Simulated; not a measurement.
# Calculations on TaRu

### Relaxation

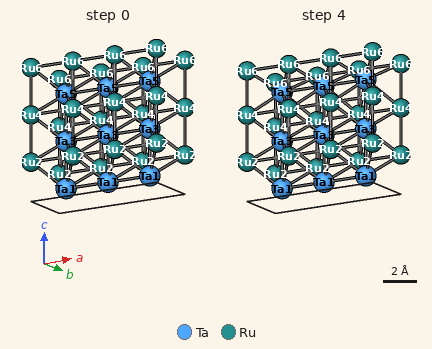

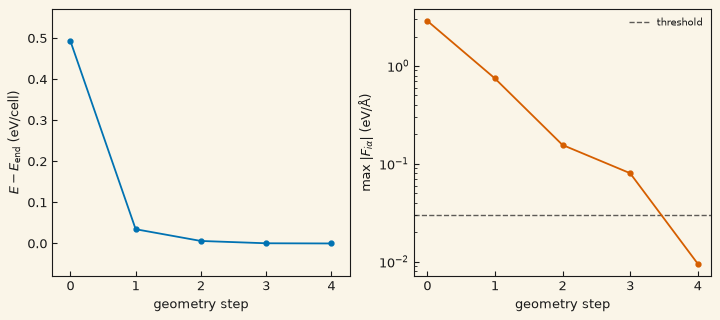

First and last geometry of a constrained relaxation of a slab of composition TaRu (cut from the P4/mmm phase), with the history of the run. Style: ball-and-stick. Shown: the 3 × 1 repeat of the cell, outlined in the plane, without the vacuum, from a free direction.

Case: clean slab, lower half held. The slab is the (1 0 0) face of TaRu. 3 atoms are held fixed.

Method: DFT PBEsol, scalar-relativistic, plane waves, PAW. (plane-wave cutoff 420 eV; k-point mesh 10 × 9 × 1; occupations gaussian; smearing width 0.1 eV; no spin polarisation; dipole correction; atoms relaxed in a fixed cell; force threshold 0.03 eV/Å; at most 70 steps)

> Did the run converge, and what did it change?

It converged. Over 4 geometry steps the energy falls by 0.493 eV per cell of the calculation. The largest force component left free by the constraints goes from 2.9 to 0.0096 eV/Å. The atom that moves furthest is Ru6 (0.21 Å along the normal (−c)). By element the largest moves are Ru 0.21 Å, Ta 0.11 Å. The lattice vectors keep their values. Near-neighbour distances that change, for instance: Ru4–Ru6 3.023 → 2.831 Å, Ta5–Ru6 2.727 → 2.565 Å, Ta3–Ta5 3.023 → 3.132 Å, Ru4–Ta5 2.727 → 2.798 Å. The run took 10 min on 1 thread of Intel(R) Xeon(R) Processor @ 2.50GHz (Skylake/Cascade Lake), with other jobs on the host, peak memory 0.64 GiB.

| step | E − E(0), meV/atom | largest force component, eV/Å |
| --- | --- | --- |
| 0 | 0.00 | 2.8916 |
| 1 | -76.34 | 0.7466 |
| 2 | -81.11 | 0.1561 |
| 3 | -82.05 | 0.0803 |
| 4 | -82.12 | 0.0096 |

### Relaxation

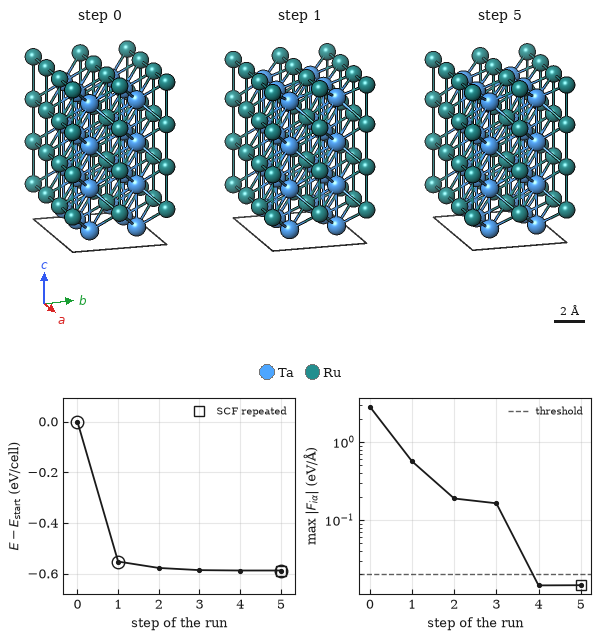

Frames of a relaxation of a slab of composition TaRu (cut from the P4/mmm phase), marked on the history of the run. Style: ball-and-stick. Shown: the 3 × 2 repeat of the cell, outlined in the plane, without the vacuum, slightly off an axis.

Case: (1 0 0) slab, atoms relaxed. The slab is the (1 0 0) face of TaRu.

All numbers below come from DFT PBEsol, scalar-relativistic, plane waves, PAW. (plane-wave cutoff 420 eV; k-point mesh 11 × 10 × 1; occupations gaussian; smearing width 0.1 eV; no spin polarisation; dipole correction; atoms relaxed in a fixed cell; force threshold 0.02 eV/Å; at most 60 steps)

What happens along the run?

Answer. The energy falls by 0.588 eV per cell of the calculation in 4 accepted moves (5 points after the start). Largest force component: 2.8 eV/Å at the start, 0.015 eV/Å at the end. 1 step only repeated the SCF at the same geometry. A Ru atom moves most relative to the layer's centre: 0.20 Å along the normal (−c). By element the largest moves are Ru 0.20 Å, Ta 0.14 Å. The cell stays as it was. Some distances before and after: Ru–Ru 3.023 → 2.832 Å, Ru–Ta 2.727 → 2.564 Å, Ta–Ta 3.023 → 2.874 Å, Ta–Ta 3.023 → 3.137 Å. From step 0 to 1: a Ru atom moves most (0.19 Å), energy −0.552 eV per cell of the calculation. From step 1 to 5: a Ta atom moves most (0.06 Å), energy −35.3 meV per cell of the calculation.

| step | E − E(0), meV/atom | largest force component, eV/Å | note |
| --- | --- | --- | --- |
| 0 | 0.00 | 2.8394 |  |
| 1 | -69.04 | 0.5661 |  |
| 2 | -72.19 | 0.1887 |  |
| 3 | -73.27 | 0.1638 |  |
| 4 | -73.45 | 0.0145 |  |
| 5 | -73.45 | 0.0146 | same geometry, SCF repeated |

### A change

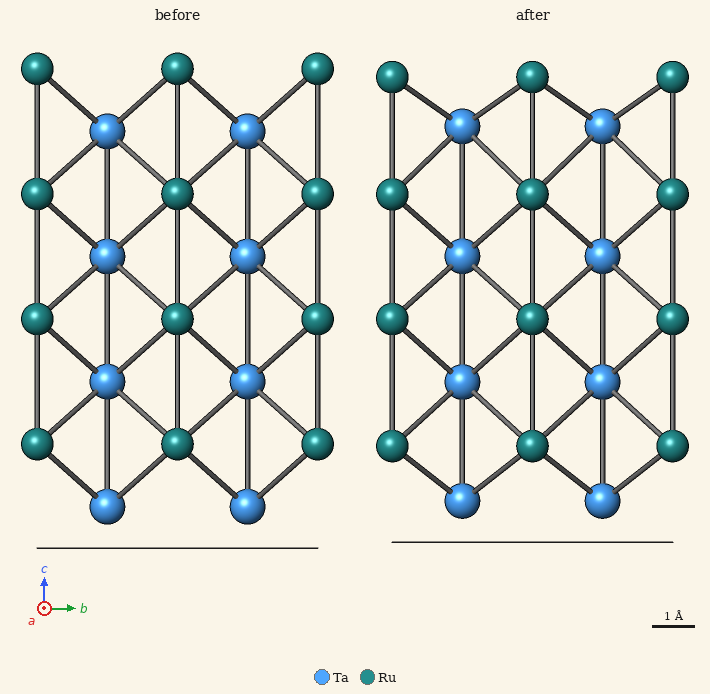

Left: a (1 0 0) slab of TaRu as cut from the relaxed bulk. Right: the same structure after one change, at the same scale. Style: ball-and-stick. Shown: the 2 × 2 repeat of the cell, outlined in the plane, without the vacuum, along the a axis.

Theory: DFT PBEsol, scalar-relativistic, plane waves, PAW. Set-up: plane-wave cutoff 420 eV; occupations gaussian; smearing width 0.1 eV; no spin polarisation. The k-mesh is chosen for each cell (11×10×11, 11×10×1).

The atoms of the slab are relaxed at the bulk's in-plane cell.

### How do the computed properties respond?

The surface energy (mean of the two faces) falls from 3.44 to 2.98 J/m². The top spacing, between the Ru and Ta planes, goes from 1.51 to 1.19 Å (−21.2 %), the bottom one (Ta to Ru) from 1.51 to 1.33 Å (−12.3 %). The lattice vectors keep their values. A Ru atom moves most relative to the layer's centre: 0.20 Å along the normal (−c). Largest moves by element: Ru 0.20 Å, Ta 0.14 Å. Some distances before and after: Ru–Ru 3.023 → 2.832 to 3.070 Å, Ru–Ta 2.727 → 2.564 to 2.802 Å, Ta–Ta 3.023 → 2.874 to 3.137 Å.
